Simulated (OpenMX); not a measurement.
## CuO: 7 runs along one coordinate

System: CuO (Cc, 4 atoms in the cell).
Method: Kohn-Sham DFT of a periodic cell, PBE, OpenMX 2013 PBE set, no spin polarisation (OpenMX 3.8.5).

The 7 runs differ only in the geometry, by an even scaling of the cell at fixed fractional positions. The structure derives from an entry of the Crystallography Open Database.

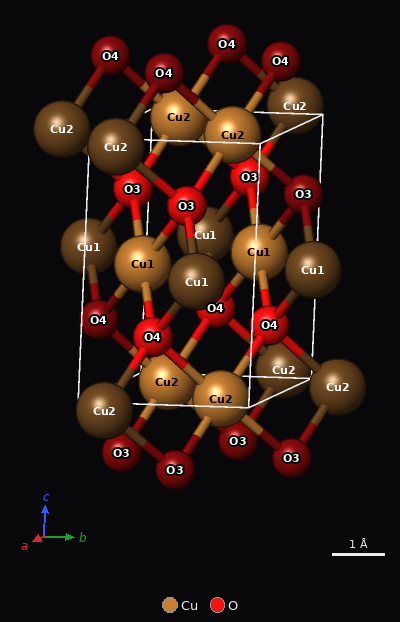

Figure 1. The structure of run 4 (ball-and-stick view of the cell 2 times as large as that of the calculation, set on its symmetry axes, seen slightly off an axis; neighbours outside the cell are drawn fainter; atoms are numbered from 1 in the order of the input). An atom can appear more than once, as a periodic image.

### Input of run 4
```
System.CurrrentDirectory             ./
System.Name                          CuO
DATA.PATH                            ./DFT_DATA13
level.of.stdout                      1
level.of.fileout                     0
Species.Number                       2
<Definition.of.Atomic.Species
  Cu  Cu6.0H-s2p2d1          Cu_PBE13H
  O   O6.0-s2p2              O_PBE13
Definition.of.Atomic.Species>

Atoms.Number                         4
Atoms.SpeciesAndCoordinates.Unit     FRAC
<Atoms.SpeciesAndCoordinates
    1  Cu    0.4968000000    0.0032000000    0.5000000000   9.500  9.500
    2  Cu    0.0032000000    0.4968000000    0.0000000000   9.500  9.500
    3  O     0.4056000000    0.5714000000    0.7537000000   3.000  3.000
    4  O     0.5714000000    0.4056000000    0.2537000000   3.000  3.000
Atoms.SpeciesAndCoordinates>

Atoms.UnitVectors.Unit               Ang
<Atoms.UnitVectors
     2.3446500000   -1.7134000000    0.0000000000
     2.3446500000    1.7134000000    0.0000000000
    -0.8605543552    0.0000000000    5.0594363927
Atoms.UnitVectors>

scf.XcType                           GGA-PBE
scf.SpinPolarization                 off
scf.ElectronicTemperature            580.226
scf.energycutoff                     500.0
scf.maxIter                          100
scf.EigenvalueSolver                 band
scf.Kgrid                            11 11 5
scf.Mixing.Type                      rmm-diisk
scf.Init.Mixing.Weight               0.05
scf.Min.Mixing.Weight                0.001
scf.Max.Mixing.Weight                0.3
scf.Mixing.History                   25
scf.Mixing.StartPulay                8
scf.criterion                        1.0e-8
scf.stress.tensor                    on
MD.Type                              nomd
Band.dispersion                      on
Band.Nkpath                          10
<Band.kpath
   12   0.000000  0.000000  0.000000   -0.500000 -0.500000  0.000000  G Y
    4  -0.500000 -0.500000  0.000000   -0.524946 -0.524946  0.325642  Y F
    4  -0.524946 -0.524946  0.325642   -0.500000 -0.500000  0.500000  F L
    4  -0.500000 -0.500000  0.500000   -0.633678 -0.366322  0.500000  L I
   12  -0.366322  0.366322  0.500000    0.000000  0.000000  0.500000  I1 Z
   11   0.000000  0.000000  0.500000   -0.475054 -0.475054  0.674358  Z F1
    4  -0.500000 -0.500000  0.000000   -0.612631 -0.387369  0.000000  Y X1
   12  -0.387369  0.387369  0.000000    0.000000  0.000000  0.000000  X G
   10   0.000000  0.000000  0.000000   -0.500000  0.000000  0.000000  G N
   11  -0.500000  0.000000  0.500000    0.000000  0.000000  0.000000  M G
Band.kpath>
```

Command:
```bash
openmx CuO.dat -nt 1 > CuO.std
```

Run 6 has the same physical settings and fractional positions; its lattice vectors (Å) are:
```
   2.375504   -1.735947    0.000000
   2.375504    1.735947    0.000000
  -0.871879    0.000000    5.126016
```

### Results, with one run withheld

| run | volume per atom (Å³) | free energy per atom, from the lowest run given (meV) |
| --- | --- | --- |
| 1 | 9.553 | 71.67 |
| 2 | 9.756 | 45.74 |
| 3 | 9.959 | 26.18 |
| 4 | 10.163 | 12.45 |
| 5 | 10.366 | 3.87 |
| 6 | 10.569 | ? |
| 7 | 10.772 | 0.00 |

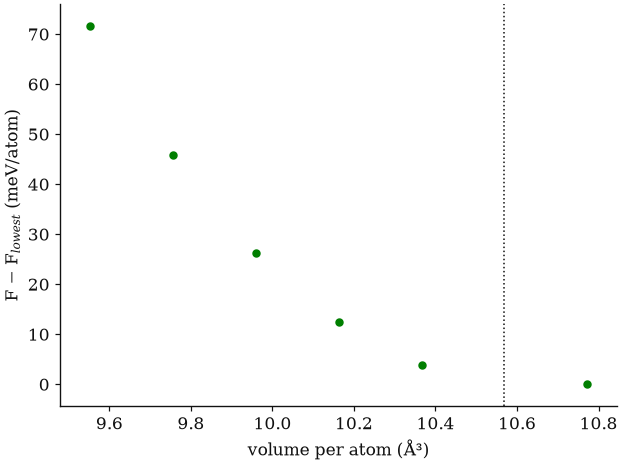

Figure 2. Free energy per atom of the runs given; the dotted line marks run 6.

What should run 6 give?

A cubic polynomial in V^(−2/3) (the Birch–Murnaghan form), fitted to the 6 runs given, misses them by at most 0.04 meV per atom. With x = V^(−2/3) − 0.21428 Å⁻², it reads F = 17.28 + 4568.9 x + 2.9811e+05 x² + 6.6808e+05 x³ (meV per atom). At run 6 it gives −0.11 meV per atom, and the run itself gives −0.16. The fit has its minimum at 10.664 Å³ per atom, where V d²F/dV² gives 161 GPa. Cell shape and fractional positions are held, so this is the stiffness under even scaling; the relaxed bulk modulus wasn't computed.

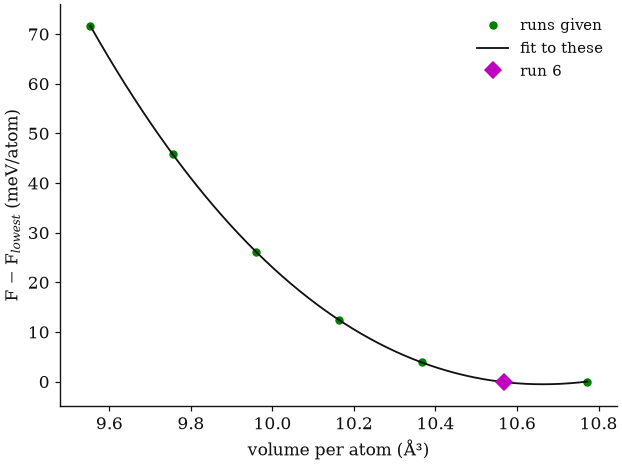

Figure 3. The fit and the withheld run.

### Some lines of the output (run 6)
```
[...]
  Cell_Volume =    285.298026373900 (Bohr^3)
        Total energy (Hartree) at MD = 1
   kloop=0
   kloop=1
   kloop=302
```

Notes: The run has no spin polarisation, so a magnetic state may lie lower. With a small basis of atomic orbitals these values can differ much from converged plane-wave results.

Wall times with 4 atoms in the input: PBE single point (6 runs), 84 s to 1.7 min each; PBE band structure, 1.7 min. They ran on one thread of Arm Neoverse V1. The times give a sense of scale, and aren't a controlled comparison. The hosts were shared with other jobs.
